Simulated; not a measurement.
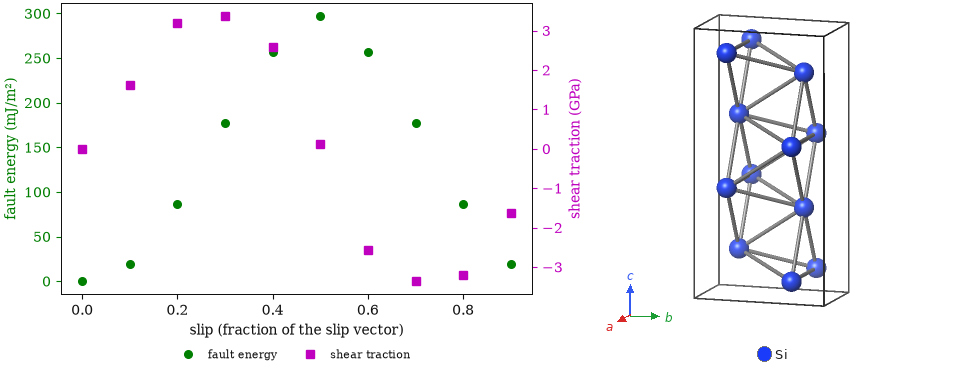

Plotted: fault energy and shear traction against slip for Si, space group P6_3/mmc (No. 194). The cell is drawn beside the plot.

Starting cell:
```
CELL_PARAMETERS angstrom
1.31960 -2.28561 0.00000
0.00000 0.00000 -4.55316
7.91758 4.57122 0.00000
ATOMIC_POSITIONS crystal
Si 0.50000 0.75000 0.83333
Si 0.00000 0.75000 0.08333
Si 0.50000 0.75000 0.33333
Si 0.00000 0.75000 0.58333
Si 0.00000 0.25000 0.91667
Si 0.50000 0.25000 0.16667
Si 0.00000 0.25000 0.41667
Si 0.50000 0.25000 0.66667
```

Calculation: rigid slide of a crystal across a plane by tilting cell vector c, one fault a cell, unrelaxed, by plane-wave density functional theory with PAW datasets, free energies less that of the undisturbed cell; scalar-relativistic. Level: r2SCAN, no spin polarisation.

- wave cutoff: 500 eV
- k mesh: 22×13×7
- occupations: Gaussian
- smearing width: 0.15 eV
- k shift: (0, 0, 0) (mesh steps)
- start: relaxed
- height of the cut: 0 (fraction of cell vector c)
- slip vector: (1, 0) (multiples of cell vectors a and b)

The points at slip 0.6, 0.7, 0.8 and 0.9 follow from computed ones by symmetry.

Q: How high is the barrier to slip, and is there a metastable fault?

A: The highest fault energy among the points, the barrier to rigid slip along this vector, is 297 mJ/m² at slip 0.5; no local minimum, hence no metastable fault, shows among the points.

Q: How does the shear traction vary with slip?

A: It goes from 0.00 GPa at slip 0.0 to −1.62 GPa at 0.9, not monotonically, with a high of 3.36 GPa at 0.3 and a low of −3.36 GPa at 0.7.

Q: What does the calculation give for the spacing at cut?

A: 1.52 Å.

Timing: 6 of the runs behind this (r2SCAN single point; inputs of 8 atoms) took 26 to 59 s of wall time each (median 46 s), on 2 threads of Intel Xeon 6975P-C (Granite Rapids). Launch command: `dft run input.yaml --threads 2 --pin off --max-ram 5120MiB --backend cpu --events-out ev --progress --plain --runs-dir out`. The hosts were shared with other jobs. The program was a development build.
